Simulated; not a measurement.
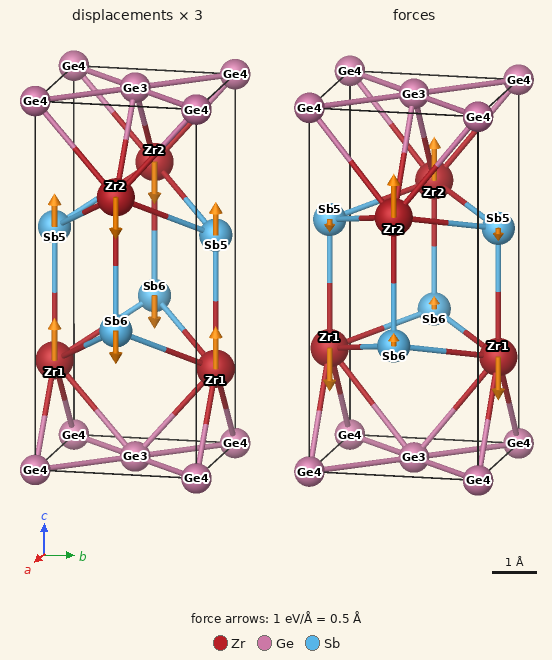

Left: solid ZrGeSb (set up in P4/nmm) in its unrelaxed database cell, with orange arrows for the displacements applied to it (without the part that the change of the cell carries along). Right: the displaced structure with the computed forces. Besides, the cell is strained by −1.4 % along c and +4.6 % across it (volume +7.9 %). Style: ball-and-stick. Shown: the cell of the calculation, slightly off an axis.

Theory: DFT PBE, scalar-relativistic, plane waves, PAW. (plane-wave cutoff 420 eV; k-point mesh 10 × 10 × 4; occupations gaussian; smearing width 0.1 eV; no spin polarisation)

Question: Describe the distortion and the response.

Answer: Atoms are displaced by up to 0.34 Å (root mean square over those that move 0.30 Å) relative to the cell: Sb5 0.26 Å along +c, Zr2 0.34 Å along −c. No relaxation follows. Some distances before and after: Ge–Zr 2.894 → 3.185 Å, Ge–Ge 2.702 → 2.827 Å, Sb–Zr 3.157 → 3.040 Å, Sb–Zr 2.961 → 2.889 Å. The space group stays P4/nmm (No. 129). The energy rises by 204 meV per atom. Pressure: 0.9 GPa before, −1.9 GPa after. The principal stresses (compression positive) are −3.8 GPa along c and −0.9 GPa across it. The largest forces, 2.1 eV/Å, act on Zr1 and Zr2; on Zr1 it points along −c. The forces mostly point back along the displacements (cosine −0.93).

Of two timed runs behind this (PBE single point; inputs of 6 atoms), the shorter took 15 s of wall time and the longer 16 s, on one thread (processor not recorded). The program was a development build.
